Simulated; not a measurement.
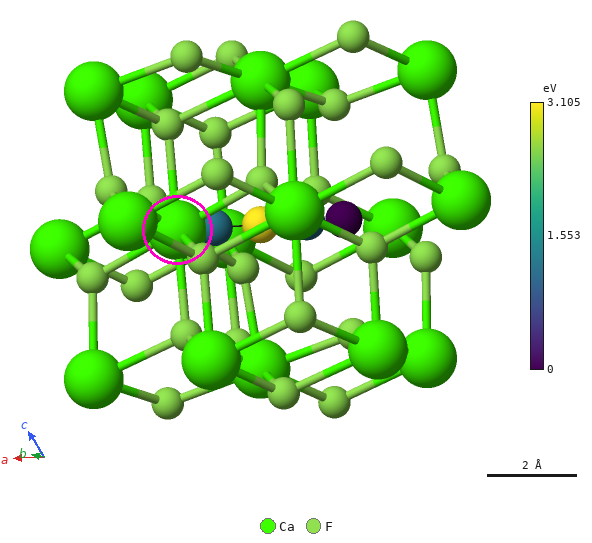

NEB run on a defect cell of composition Ca7F16 (cell charge −2) with a Ca vacancy (23 atoms in the cell). Images are numbered from 0 (start) to 4 (end). The start is drawn whole; smaller spheres mark the moving atoms (Ca) in the later images, joined by lines and coloured by the energy of the image relative to the start. A ball-and-stick model of the atoms within 5.5 Å of the middle of the path, seen from a free direction. The moving atom is ringed, with any periodic copies. Bonds to atoms that aren't drawn are left out.

Computed with DFT PBE, scalar-relativistic, plane waves, PAW. Run with plane-wave cutoff 420 eV; k-point mesh 4 × 4 × 4; Gaussian smearing 0.05 eV; 3 movable images; climbing image from the first iteration; force threshold 0.05 eV/Å; iteration limit 60.

**What moves, how far, and at what cost in energy?**

It is a vacancy jump: a nearby atom moves into the empty site and leaves its own site empty. A Ca atom travels furthest, 3.90 Å from end to end, along −a, on a straight line. At the highest image its nearest neighbour (F) is 2.03 Å away, against 2.32 Å at the start, and the surrounding atoms stand up to 0.52 Å off the mean of their end positions. The two ends have the same energy, and the highest point, image 2, lies 3.11 eV above the start. The band converged in 7 iterations, with a climbing image at the top.

Limits of the set-up: the periodic images lie only 7.8 Å apart, so the values are limited by the cell's size; the cell is charged, on a uniform background, and energies carry no finite-size correction.

Timing: the PBE path search behind this (23 atoms in its input) took 21 min of wall time on 4 threads of Arm Neoverse V1, with a peak memory of 3.9 GiB. Launch command: `dft run input.yaml --threads 4 --pin off --max-ram 9216MiB --backend cpu --events-out ev --progress --plain --runs-dir out`. The host was shared, so the time is rough. The program was a development build.
